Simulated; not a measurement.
**Single-point calculation of Ga16O23 (charge +1) (part 1 of 2)**

Ga16O23 (defect cell, 39 atoms in the cell, total charge +1), computed with DFT PBE, scalar-relativistic, plane waves, PAW, spin-polarised.

The structure derives from an entry of the Crystallography Open Database. Figures and captions count atoms from 1; the log counts them from 0 in places.

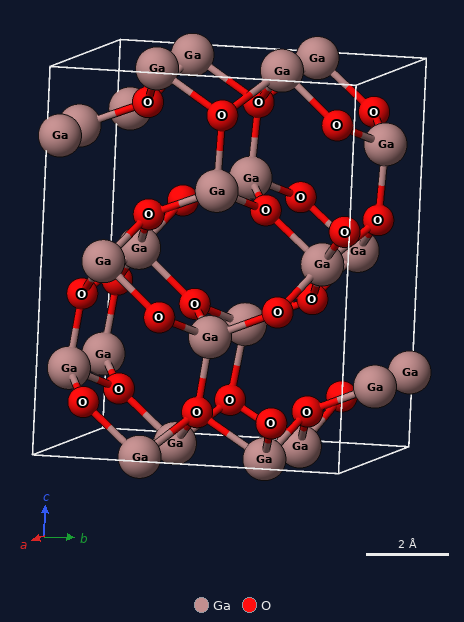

**Figure 1.** The structure as given in the input (ball-and-stick view of the cell of the calculation, seen slightly off an axis). An atom can appear more than once, as a periodic image.

**Input**
```yaml
crystal:
  lattice:
    - [0.0, -6.0742, -1.0e-06]
    - [4.721011, 1.51855, 5.630009]
    - [-7.492989, 1.51855, 5.630009]
  atoms:
    - { symbol: Ga, position: [0.1989629782, 0.4933371937, 0.304583667] }
    - { symbol: Ga, position: [0.4474482273, 0.9801768735, 0.808345775] }
    - { symbol: Ga, position: [0.700111597, 0.4936542956, 0.306320668] }
    - { symbol: Ga, position: [0.9640318443, 1.0342984678, 0.8214180964], spin: 0.2 }
    - { symbol: Ga, position: [0.0500085398, 0.0025316848, 0.1948338007] }
    - { symbol: Ga, position: [0.3006897754, 0.5122678541, 0.6898179331] }
    - { symbol: Ga, position: [0.549045624, 0.0043702963, 0.1930720711] }
    - { symbol: Ga, position: [0.8018719942, 0.516726316, 0.6909990784] }
    - { symbol: Ga, position: [0.0796032691, 0.8223697883, 0.5012921993] }
    - { symbol: Ga, position: [0.3305874345, 0.3117346199, 0.9986205772], spin: 0.2 }
    - { symbol: Ga, position: [0.5822781148, 0.8221238988, 0.5010147397] }
    - { symbol: Ga, position: [0.8256715492, 0.3098513653, 0.9979104912], spin: 0.2 }
    - { symbol: Ga, position: [0.1686155815, 0.6828940127, -0.0029805775] }
    - { symbol: Ga, position: [0.4228894141, 0.1869815073, 0.5021459949] }
    - { symbol: Ga, position: [0.6728523392, 0.6825705678, -0.0005196721] }
    - { symbol: Ga, position: [0.9212958227, 0.1846986377, 0.5020452149] }
    - { symbol: O, position: [0.5258495739, 0.2175851435, 0.8860143063] }
    - { symbol: O, position: [0.2785314647, 0.7266815509, 0.3860497705] }
    - { symbol: O, position: [0.7787200737, 0.7277224821, 0.3864707165] }
    - { symbol: O, position: [0.2224488011, 0.2778222368, 0.614564056] }
    - { symbol: O, position: [0.7246783134, 0.281460527, 0.6137997775] }
    - { symbol: O, position: [0.4697962559, 0.7700975702, 0.1121640998] }
    - { symbol: O, position: [0.9722423523, 0.7672946855, 0.1161382769] }
    - { symbol: O, position: [0.1367218702, 0.4415509088, 0.1029566915], spin: 0.2 }
    - { symbol: O, position: [0.3916009556, 0.9552530829, 0.6084630491] }
    - { symbol: O, position: [0.6389001714, 0.4487786589, 0.1064172488] }
    - { symbol: O, position: [0.8925696257, 0.9599143049, 0.6131664272] }
    - { symbol: O, position: [0.111479156, 0.0500846014, 0.3918090543] }
    - { symbol: O, position: [0.3528512241, 0.539171191, 0.8891026713] }
    - { symbol: O, position: [0.6099373165, 0.0506240949, 0.3907131426] }
    - { symbol: O, position: [0.8615955799, 0.5374752227, 0.8901711586] }
    - { symbol: O, position: [0.0647707208, 0.6257992997, 0.628848434] }
    - { symbol: O, position: [0.5628908424, 0.6258153087, 0.6294761848] }
    - { symbol: O, position: [0.3098660678, 0.1166227141, 0.1285490414] }
    - { symbol: O, position: [0.81281458, 0.1157715714, 0.1287209026] }
    - { symbol: O, position: [0.1785452374, 0.8775730274, 0.8685139992] }
    - { symbol: O, position: [0.694185282, 0.875790555, 0.8693171791] }
    - { symbol: O, position: [0.4363510766, 0.3796462796, 0.3679764258] }
    - { symbol: O, position: [0.9368240031, 0.3785882319, 0.367688863] }
magnetization:
  spin_polarized: true
total_charge: 1
basis:
  ecutwfc: 420
  fft_grid_basis: typed
kpoints:
  mp_grid: { grid: [2, 2, 1] }
hamiltonian:
  xc: pbe
  pseudopotentials: { kind: paw }
scf:
  occupations: { method: gaussian, width: 0.05 }
output:
  forces: true
  stress: false
  eigenvalues: true
  bader: true
  write_density: true
  volumetric_format: npy
  populations: true
```

Run on 4 threads of Intel Xeon (Sapphire Rapids), 32 GiB of memory available, shared host.

Run as:
```bash
dft run input.yaml --threads 4 --pin off --max-ram 10240MiB --backend cpu --events-out ev --progress --plain --runs-dir out
```

**The program's output**
```
Engine: dft, x86_64-unknown-linux-gnu
Pseudopotentials: kind: paw
Pseudopotential: Ga, paw, valence charge 13, recommended cutoff 420 eV (normal), Ga.paw
Pseudopotential: O, paw, valence charge 6, recommended cutoff 420 eV (normal), O.paw
Functional definition: PBE
  parameter kappa = 0.804
  parameter beta = 0.06672455060314922
  exchange = pbe_x(kappa = kappa, mu = beta*pi^2/3)
  correlation = pbe_c(beta = beta)
Crystal: 39 atoms, lattice volume = 417.692 Å³
Basis set: ecut = 420 eV, 8183 PW (Γ), exchange–correlation on 90×108×128 points (8 copies of the dense FFT grid, shifted against one another)
Bands: 212, of which v1, the nominal top of the filled ones, is band 173 counted from 1 (172 counted from 0)
Symmetry: 1 space group operations
Space group: P1 (ITA 1), of the structure as read, at distance tolerance 7.5e-5 Å
Magnetic group: BNS 1.1 (UNI 1), of the structure as read, at distance tolerance 7.5e-5 Å
k-points: 4
Non-local potential: Ga, projectors of the file, l = 0: 2, l = 1: 2, l = 2: 3, l = 3: 1
Non-local potential: O, projectors of the file, l = 0: 2, l = 1: 2, l = 2: 1
PAW form: soft (Blöchl's): semilocal exchange-correlation on the pseudo side does not see the compensation charge
PAW one-centre angular grid: Ga, 590 points (default); XC on 64 Gauss nodes
PAW one-centre angular grid: O, 110 points (default); XC on 64 Gauss nodes
Initial density: superposition of atomic densities (chi_scale 0.1, normalization cell, long waves kept (reshape's long-wave potential 0.39 eV rms))
Starting moments: Σ|m| = 0.8 μB on 4 of 39 sites
Initial wavefunctions: pseudopotential atomic-orbital guess
Functional: x = pbe(κ = 0.804, μ = 0.2195149727645171), c = pbe(β = 0.06672455060314922)
SCF iter   1: F=—  HF=-73610.752976 eV  |F-HF|=—  |Δ(HF+E_count)|=         —  Δρ=6.21e-2 (↑5.64e-2 ↓6.21e-2)  dr2=2.89e1  dr2_m=2.79e-1  M=0.006 μB ∫|m|=0.091 μB  β_m=0.30  ethr=3.10e-3  ⟨swp⟩=5.4  Hψ=5602  notcnv=0  defer=74
preconditioner: auto → Resta (q_TF=auto, 2.643 Å⁻¹)  ε∞=4.2  [insulator: Δε(μ)=0.161 eV  Ē_g=18.765 eV  σ=0.050 eV  W_gap=0.98  n_scr=124 (ndim 8)  ℏωp=33.7 eV  f_vac=0.000  D(μ)=0.46/eV (n_scr^D=0)  ε∞_Penn≈4.2]
spin=Collinear: Resta preconditioning applied to the charge; magnetization (m = ρ↑ − ρ↓) channel mixes plain (no charge-response kernel on spin).
SCF iter   2: F=—  HF=-73604.139705 eV  |F-HF|=—  |Δ(HF+E_count)|=    6.61e0  Δρ=4.00e-2 (↑3.61e-2 ↓4.00e-2)  dr2=1.17e1  dr2_m=1.39e-1  M=0.007 μB ∫|m|=0.073 μB  β_m=0.30  ethr=3.10e-3  ⟨swp⟩=2.5  Hψ=3202  notcnv=0  defer=278
SCF iter   3: F=—  HF=-73600.024226 eV  |F-HF|=—  |Δ(HF+E_count)|=    4.12e0  Δρ=1.21e-2 (↑1.09e-2 ↓1.21e-2)  dr2=1.05e0  dr2_m=6.96e-2  M=0.009 μB ∫|m|=0.060 μB  β_m=0.30  ethr=3.10e-3  ⟨swp⟩=2.0  Hψ=2652  notcnv=0  defer=278
SCF iter   4: F=—  HF=-73599.616205 eV  |F-HF|=—  |Δ(HF+E_count)|=   4.08e-1  Δρ=4.65e-3 (↑4.65e-3 ↓3.73e-3)  dr2=9.17e-2  dr2_m=3.52e-2  M=0.005 μB ∫|m|=0.045 μB  β_m=0.30  ethr=3.05e-4  ⟨swp⟩=2.0  Hψ=3186  notcnv=0  defer=278
SCF iter   5: F=—  HF=-73599.665026 eV  |F-HF|=—  |Δ(HF+E_count)|=   4.88e-2  Δρ=3.80e-3 (↑3.80e-3 ↓2.93e-3)  dr2=5.19e-2  dr2_m=1.78e-2  M=0.004 μB ∫|m|=0.035 μB  β_m=0.30  ethr=2.66e-5  ⟨swp⟩=2.5  Hψ=2614  notcnv=0  defer=278
SCF iter   6: F=—  HF=-73599.711098 eV  |F-HF|=—  |Δ(HF+E_count)|=   4.61e-2  Δρ=1.85e-3 (↑1.85e-3 ↓1.66e-3)  dr2=1.03e-2  dr2_m=9.04e-3  M=0.003 μB ∫|m|=0.028 μB  β_m=0.30  ethr=1.50e-5  ⟨swp⟩=2.0  Hψ=2473  notcnv=0  defer=278
SCF iter   7: F=—  HF=-73599.715786 eV  |F-HF|=—  |Δ(HF+E_count)|=   4.69e-3  Δρ=1.14e-3 (↑1.13e-3 ↓1.14e-3)  dr2=6.54e-4  dr2_m=4.63e-3  M=0.002 μB ∫|m|=0.022 μB  β_m=0.30  ethr=2.98e-6  ⟨swp⟩=2.0  Hψ=2798  notcnv=0  defer=278
Mixer restart at iter 7: flushing history
spin-set hold released at iteration 7 (site moments contracting): the magnetisation degrees of freedom join the quasi-Newton model from the next iteration; the mixer history was flushed
SCF iter   8: F=—  HF=-73599.717207 eV  |F-HF|=—  |Δ(HF+E_count)|=   1.42e-3  Δρ=8.30e-4 (↑8.03e-4 ↓8.30e-4)  dr2=3.36e-4  dr2_m=2.38e-3  M=0.002 μB ∫|m|=0.017 μB  β_m=0.65  ethr=1.90e-7  ⟨swp⟩=2.5  Hψ=2663  notcnv=0  defer=278
SCF iter   9: F=—  HF=-73599.719124 eV  |F-HF|=—  |Δ(HF+E_count)|=   1.92e-3  Δρ=9.14e-5 (↑9.14e-5 ↓6.96e-5)  dr2=4.34e-5  dr2_m=1.18e-5  M=0.000 μB ∫|m|=0.004 μB  β_m=0.79  ethr=9.74e-8  ⟨swp⟩=2.0  Hψ=2802  notcnv=0  defer=278
SCF iter  10: F=—  HF=-73599.718816 eV  |F-HF|=—  |Δ(HF+E_count)|=   3.09e-4  Δρ=5.67e-5 (↑4.49e-5 ↓5.67e-5)  dr2=3.04e-5  dr2_m=2.01e-6  M=0.000 μB ∫|m|=0.002 μB  β_m=0.75  ethr=1.26e-8  ⟨swp⟩=2.0  Hψ=2837  notcnv=0  defer=278
SCF iter  11: F=—  HF=-73599.718815 eV  |F-HF|=—  |Δ(HF+E_count)|=   5.99e-7  Δρ=1.71e-5 (↑1.71e-5 ↓1.36e-5)  dr2=2.60e-6  dr2_m=2.43e-7  M=0.000 μB ∫|m|=0.001 μB  β_m=0.82  ethr=8.80e-9  ⟨swp⟩=2.0  Hψ=2776  notcnv=0  defer=278
SCF iter  12: F=—  HF=-73599.718816 eV  |F-HF|=—  |Δ(HF+E_count)|=   1.29e-6  Δρ=8.62e-6 (↑7.70e-6 ↓8.62e-6)  dr2=8.80e-7  dr2_m=2.84e-8  M=0.000 μB ∫|m|=0.000 μB  β_m=0.79  ethr=7.54e-10  ⟨swp⟩=2.0  Hψ=2802  notcnv=0  defer=278
SCF iter  13: F=—  HF=-73599.718817 eV  |F-HF|=—  |Δ(HF+E_count)|=   1.26e-7  Δρ=2.59e-6 (↑2.59e-6 ↓2.57e-6)  dr2=9.29e-8  dr2_m=2.02e-9  M=0.000 μB ∫|m|=0.000 μB  β_m=0.83  ethr=2.90e-11  ⟨swp⟩=10.4  Hψ=9657  notcnv=0
SCF iter  14: F=-73599.718817 eV  HF=-73599.718817 eV  |F-HF|=9.72e-9  |Δ(HF+E_count)|=   5.22e-8  Δρ=1.20e-6 (↑1.20e-6 ↓1.20e-6)  dr2=1.71e-8  dr2_m=4.88e-11  M=0.000 μB ∫|m|=0.000 μB  ethr=2.69e-11  ⟨swp⟩=4.0  Hψ=4527  notcnv=0
SCF 1 converged in 14 iterations: F = -73599.718817 eV  dr2 = 1.71e-8
  greatest PAW one-centre occupation: 0.998 electrons in one spin orbital (limit 2), on the Ga atom at site 15 (counted from 0), in its partial waves of l = 2
```

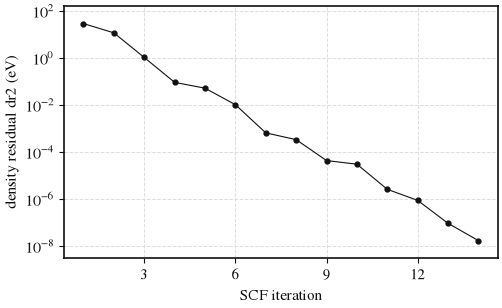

**Figure 2.** Convergence of the self-consistent field: density residual dr2 against the SCF iteration. The residual falls at every step.

```
WARN: the starting moments were not kept: the SCF closed with an absolute magnetisation of 1.7e-5 μB, where they sum to 0.8 μB in size (4 sites). That is at most 0.1 of that sum. Measured as dr2_m measures the in/out step, that magnetisation stands 2.2e-11 eV from none, at or under the dr2_threshold of 1.0e-7 eV: it is no larger than a step whose dr2_m would equal this threshold. The system may hold no moment; this SCF shows only that its start led to no more than that. To try another start: raise the starting moments (crystal.atoms[].spin, magnetization.per_species, magnetization.initial_magnetization, or on a non-collinear deck that types none of these the spinor_matrix: blocks that start its atoms; where the total moment is fixed, keep their sum and leave initial_magnetization as it is; typed ones take the place of any that the run laid by itself, positive ones on a crystal's lanthanoids without a Hubbard term where scf.initial_density.shell_occupations: [] is typed) or, if the notice of its spin-set hold's release reads "site moments contracting" or "site moments show no strong build", lengthen the hold (scf.mixing.spin_hold: { on: { confirm: 4 } }). Each may lead to a state that holds a moment. A second SCF, from the converged charge density, with the starting moments and any scf.initial_density.shell_occupations laid on it anew, would have followed, and was not run: the deck does not ask for one (magnetization.retry_lost_moments is false, the default). To let it run, set magnetization.retry_lost_moments: true and run the deck again, where that key's refused combinations let it; where memory then withholds it, that run's warning says so.
SCF converged after 14 iterations
Magnetization: 0.0000 μB (172.5000 up, 172.5000 down)
Absolute magnetization: 0.0000 μB (∫|ρ↑−ρ↓|, with the PAW one-centre terms)
Spin contamination: 0.0000 ħ² per cell (⟨S²⟩ above its minimum at these occupations)
Per-site moments (μB) at R_I (Å): [(-2.0578343081330737e-9, 0.7586695586078361), (-1.9288963285937352e-8, 0.759860662410769), (1.4051192676991126e-8, 0.7588249009634667), (6.098431260559635e-7, 0.7971508653264523), (-3.4324047862367875e-10, 0.7600754858752575), (7.3373591949296675e-9, 0.7533058074572839), (-1.869212885636154e-9, 0.7604461077703893), (1.0844780981162633e-8, 0.754594800447653), (1.7259432951219235e-8, 0.7934433645193644), (-5.103881406448909e-8, 0.7961575005038963), (1.8820001142219227e-8, 0.7951426568929983), (-5.2216119328857297e-8, 0.7959852361995357), (9.360134422100665e-10, 0.7915519217594518), (-1.7810669972012108e-9, 0.8014995956927389), (1.826482702688826e-8, 0.7923705997820997), (7.492412571501656e-10, 0.8045818130254675), (1.1614101278013321e-6, 0.7647420121934323), (-8.34630928658239e-8, 0.7586695586078361), (-5.226752129362847e-7, 0.7588249009634667), (3.291664323163201e-7, 0.7533058074572839), (-4.864757617300639e-8, 0.7581507700506417), (-3.7429466690155524e-8, 0.7604461077703893), (-3.1221059743739776e-7, 0.7600754858752575), (6.471256959133041e-7, 0.7869026455975279), (1.128188225440124e-8, 0.7724280824594882), (-1.438440723388735e-7, 0.7775399374359476), (-3.194889778141066e-7, 0.8244205365208738), (-5.07456136259902e-9, 0.7674480586382569), (-3.3423004403306945e-8, 0.7704963962895212), (-5.627618292282436e-8, 0.7694577837827997), (-9.224881742450356e-8, 0.7693231714689094), (-4.6705699550628393e-7, 0.7560141004098336), (-6.043503070013079e-7, 0.754594800447653), (1.2481419638616044e-8, 0.7619316460359409), (2.562831231198171e-7, 0.7626692984044144), (5.952246842158416e-8, 0.759860662410769), (-1.2425858645975567e-7, 0.7617040379384397), (-3.774308813180494e-7, 0.761252849747514), (-1.6677650398429425e-7, 0.761247592689883)]
Free energy (F): -73599.718817 eV
Harris-Foulkes:  -73599.718817 eV  (|F-HF|=9.72e-9)
Internal energy: -73599.718130 eV  (E = F + TS)
E sigma→0 (E₀):  -73599.718473 eV
Entropy (-TS):   -0.000686 eV (-0.018 meV/atom)
Fermi energy:    8.479504 eV
--- Per-component energies (eV) ---
  E_band       = -425.425913
  E_kinetic    = 5886.583145
  E_local      = -36245.901018  (includes V_loc(G=0)·N_el)
  E_nonlocal   = 8027.596768
  E_hartree    = 16302.291598
  E_xc         = -2766.132061
  E_vxc        = -3053.332659  (∫ρ·V_xc dr)
  E_paw        = -35602.879792  (= ΣΔE_a)
  E_vpaw       = -7645.021196  (= ΣTr[D̂ρ^β])
  E_aug_tail   = 0.054993  (compensation charges beyond the density's cutoff)
  E_ewald      = -29201.331763
  E_smearing   = -0.000686  (= −TS)
  E_closure    = -0.000000  (closes the sum)
  E_deformation_potential = 17.003884  (in the stress; not in F)
  Σ components = -73599.718817   (vs F -73599.718817, Δ=0.00e0)
--- Forces (eV/Å), atoms counted from 1 ---
  atom   1  Ga    -0.36020820     0.02626434     0.29836314
  atom   2  Ga     0.42632098    -0.02326482    -0.35919675
  atom   3  Ga    -0.17137385    -0.04277262     0.08234173
  atom   4  Ga    -0.32826358     0.03668565    -2.40292227
  atom   5  Ga    -0.48422897     0.01826594     0.16024720
  atom   6  Ga     0.39233623    -0.04581885    -0.14287715
  atom   7  Ga    -0.35697774    -0.01462199     0.06313917
  atom   8  Ga     0.37353847     0.02718023    -0.09342585
  atom   9  Ga     0.12706857    -0.18631589    -0.31782251
  atom  10  Ga    -0.35906672    -0.96761065     1.30735578
  atom  11  Ga     0.12793760     0.18154548    -0.31641675
  atom  12  Ga    -0.35810111     0.99623716     1.32201698
  atom  13  Ga    -0.38419225     0.02892716     0.18716713
  atom  14  Ga     0.12053390     0.04686987    -0.16957013
  atom  15  Ga    -0.56099474    -0.00817523     0.17718785
  atom  16  Ga     0.39384816    -0.05043131    -0.14116089
  atom  17  O      0.03569616    -0.01719352    -0.21267633
  atom  18  O      0.04754798    -0.01364931    -0.02616327
  atom  19  O      0.02264453     0.00839873     0.21563209
  atom  20  O     -0.34128866     0.14223883     0.14679811
  atom  21  O     -0.36292327    -0.14013205     0.14180067
  atom  22  O      0.16579775     0.03547305    -0.13819984
  atom  23  O      0.17068593    -0.02166356    -0.12745545
  atom  24  O      0.27352562    -0.02156090    -0.85220424
  atom  25  O     -0.19201961    -0.01317783     0.20144134
  atom  26  O      0.15941923     0.00653254    -0.27719331
  atom  27  O     -0.32252963     0.02828969     0.75286468
  atom  28  O     -0.02200566     0.03760265     0.01637520
  atom  29  O     -0.18030332     0.14412244    -0.10800772
  atom  30  O     -0.00028491    -0.02520097    -0.01873510
  atom  31  O     -0.21316113    -0.15861326    -0.18438849
  atom  32  O     -0.12522197     0.02705670     0.14597407
  atom  33  O     -0.13162576    -0.00679174     0.14496822
  atom  34  O      0.59491109     0.23593906    -0.06875850
  atom  35  O      0.58506356    -0.22487642    -0.09051971
  atom  36  O      0.59357758     0.42037497     0.42692506
  atom  37  O      0.57983766    -0.43899450     0.39368531
  atom  38  O      0.00728887    -0.00561505    -0.07216221
  atom  39  O      0.05723317    -0.02152310    -0.06441173
  max |Σ_I F_I| component: 4.20e-5 eV/Å
--- Band table (eV; the first three rows and the last of 8) ---
```

Time and hardware: the run behind this (39 atoms in its input) took 1.9 min on 4 threads of Intel Xeon Platinum 8488C (Sapphire Rapids). The machine was shared with other jobs. The program was a development build.
